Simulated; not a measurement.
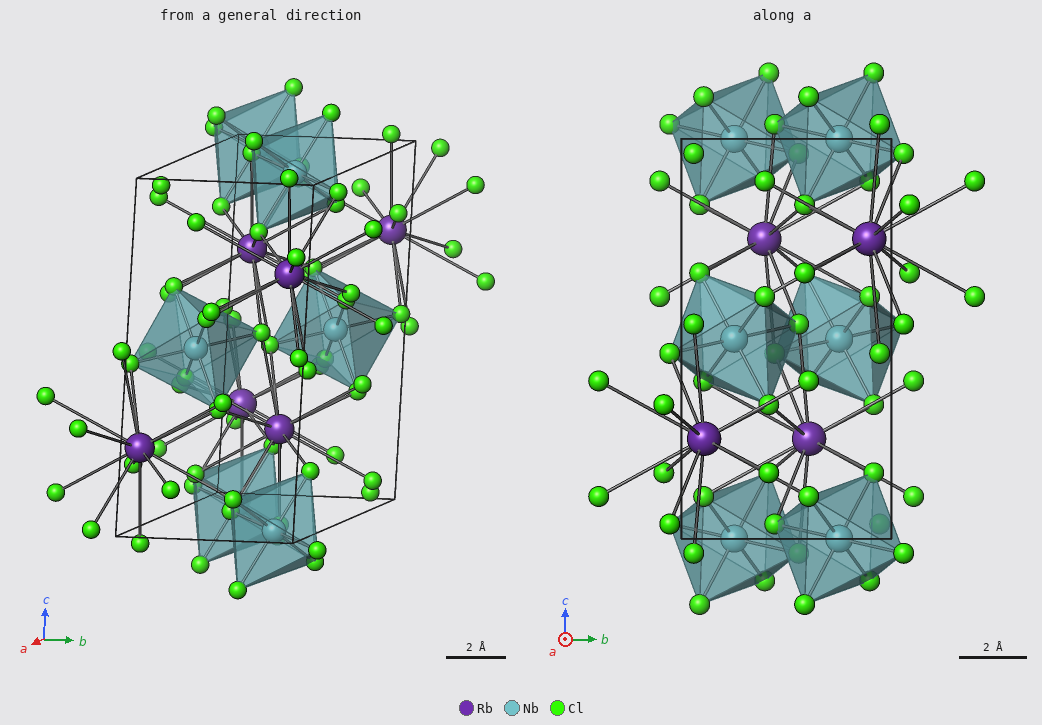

Polyhedral drawing of the structure, looking from a general direction and along the a axis. The conventional unit cell is drawn as a box. Some atoms of the next cells are drawn as well.

Cell constants: a = 12.09 Å, b = 6.28 Å, c = 12.21 Å, α = 90.00°, β = 101.71°, γ = 90.00°.

The composition is RbNbCl₆.

> Which Bravais lattice does it have?

Base-centred monoclinic.

> Does the bonding give isolated units, chains, sheets or a framework?

With all bonds counted the structure is a three-dimensional framework. Leaving out the bonds to Rb, what remains is separate NbCl6 groups.

> What are the polyhedra, and do they share corners, edges or faces?

The polyhedra are NbCl6 octahedra; they share no atoms with one another.

It goes back to a structure listed in the Materials Project. Earlier steps of the study may have refined or changed the cell and positions. A calculation with the program used it as input.

Cost: the run behind this (16 atoms in its input) took 19 s on one thread of AMD EPYC 9R45 (Zen 5), with a peak memory of 1 GiB. The host was shared with other jobs. The program was a development build.
